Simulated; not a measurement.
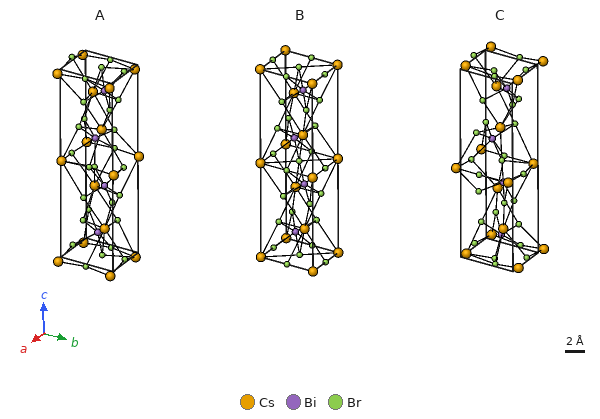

A Born-Oppenheimer molecular dynamics run of a 28-atom cell of Cs$_{3}$Bi$_{2}$Br$_{9}$ (set up in C2/c), 1.20 ps long. 3 frames in shuffled order; frame B is the first. The picture is a ball-and-stick view of the reduced simulation cell, seen slightly off an axis. Atoms are followed out of the cell. Bonds to atoms that aren't drawn are left out. Lengths and directions refer to the drawn axes.

These are results of an electronic-structure code, DFT PBEsol, scalar-relativistic, plane waves, PAW, not measurements. Settings: plane-wave cutoff 420 eV; k-point mesh 2 × 2 × 1; Fermi-Dirac smearing 0.05 eV; low-accuracy preset; Nosé-Hoover thermostat (NVT); set temperature 1200 K; time step 3 fs; thermostat time 200.0 fs.

Question: Put the frames in order of time.

Answer: B, A, C, at 0 fs, 93 fs, 1.20 ps; the root-mean-square distance from the start grows as 0.00, 0.42, 0.83 Å. Root-mean-square distances from the starting positions over the second half, with the common drift of all atoms taken out: Cs 0.90 Å, Br 0.85 Å, Bi 0.58 Å. Against the typical shortest distance between atoms in the first frame, about 2.8 Å these are large excursions, but over 1.20 ps one can't yet tell strong vibration from the start of diffusion.

Limits of the set-up: the program's low-accuracy preset was used.

The PBEsol dynamics run behind this (28 atoms in its input) took 15 min (wall time) on 4 threads of AMD EPYC 9R45 (Zen 5), with a peak memory of 4.2 GiB. The command was `dft run input.yaml --threads 4 --pin off --max-ram 10240MiB --backend cpu --events-out ev --progress --plain --runs-dir out`. The host was shared, and the program was a development build.
